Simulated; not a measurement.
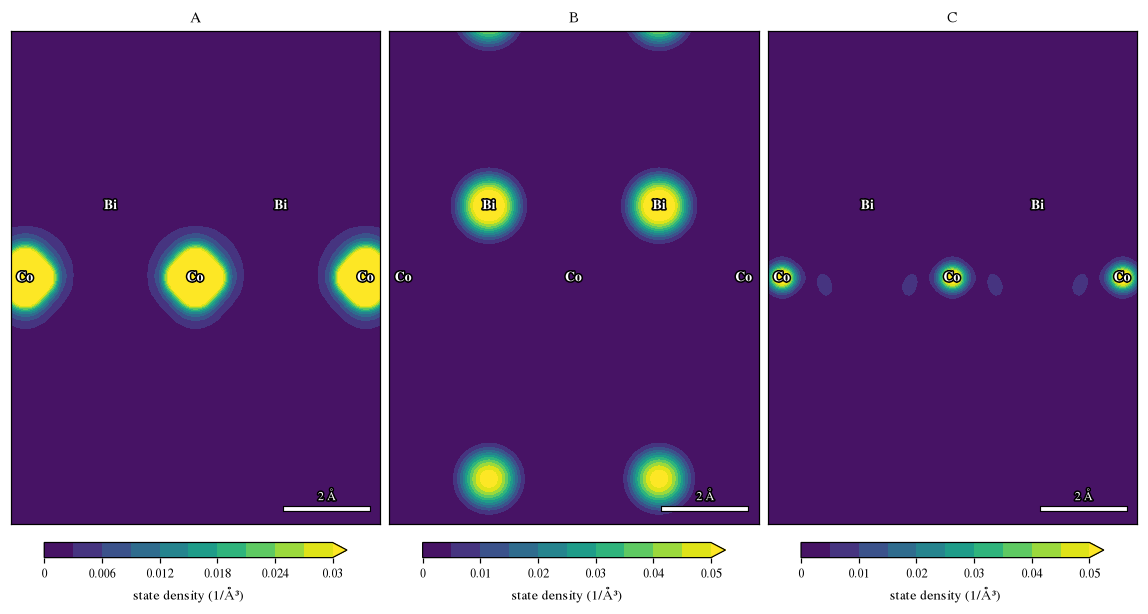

CoBi$_{3}$: densities of the states in three energy windows, on the (100) plane of the conventional cell.

Space group Pnma; computed without spin polarisation. Spin-orbit coupling, left out here, splits and shifts the levels of such heavy elements, by tenths of an eV up to several eV. The cell comes from a database of computed structures, not from a measurement.

The calculation used DFT PBE, scalar-relativistic, plane waves, PAW.

Core electrons are frozen (PAW), so the fields are smoothed inside the atomic spheres.

**The windows, about the Fermi level, are −22.95 to −22.65 eV, −5.5 to −3.7 eV and −1.2 to 0.0 eV. Which panel shows which?**

Panel A: −1.2 to 0.0 eV, the filled states just under the Fermi level, mainly Co 3d (70 %) and Bi 6p (30 %).
Panel B: −22.95 to −22.65 eV, a separate group of bands (semicore or deep states), mainly Bi 5d (over 95 %).
Panel C: −5.5 to −3.7 eV, the lower third of the occupied valence band, mainly Bi 6p (80 %) and Co 3d (10 %).
The characters are Löwdin shares on a minimal set of atomic orbitals.

The run took 3.1 min on 4 threads of Arm Neoverse N1, on a shared host, peak memory 3.1 GiB.
